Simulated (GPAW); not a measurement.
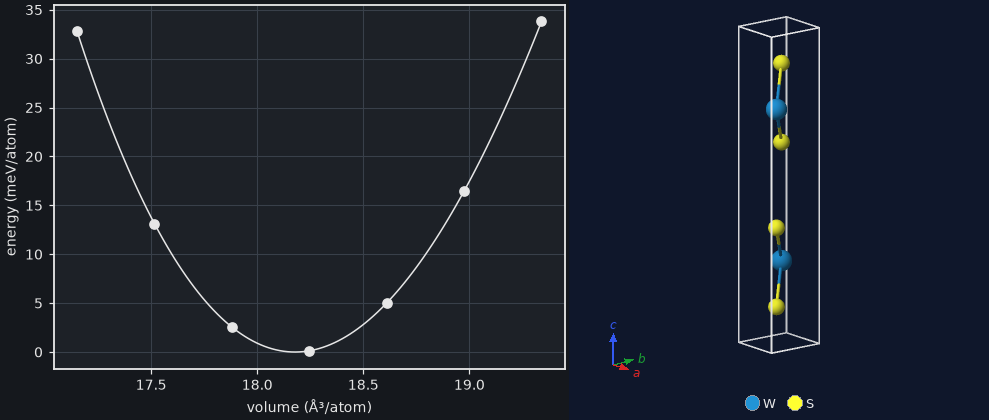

The plot gives the computed energy against volume for WS₂, space group P6_3/mmc (No. 194). The conventional cell is drawn beside the plot.

Cell as given: a = 3.180 Å, b = 3.180 Å, c = 12.500 Å, α = 90.00°, β = 90.00°, γ = 120.00°; 6 atoms.

Calculation (GPAW 26.7.0): PAW DFT in plane waves, on a grid or in atomic orbitals, no spin polarisation; energies at scaled volumes of the given cell, shape and fractions fixed, counted from the fit's minimum, third-order Birch-Murnaghan fit. Level: C09-vdW.

k mesh 6×6×2; occupations Fermi–Dirac; smearing width 0.05 eV; potentials GPAW PAW data sets (gpaw data 1.2.1); wave cutoff 600 eV; program settings basis pw.

The numbers behind the figure:

```tsv
volume (Å³/atom)	energy (meV/atom)
17.15	32.84
17.52	13.14
17.88	2.54
18.25	0.15
18.61	5.00
18.97	16.46
19.34	33.81
```

Caveats: coarse k mesh; the atomic fractions, and in a volume scan the shape, are frozen while scaling, which makes layered, chain and framework solids too stiff.

A run of the C09-vdW equation of state behind this (6 atoms in its input) took 6.6 min on one thread of Arm Neoverse V1. The host was shared, so the time is rough.
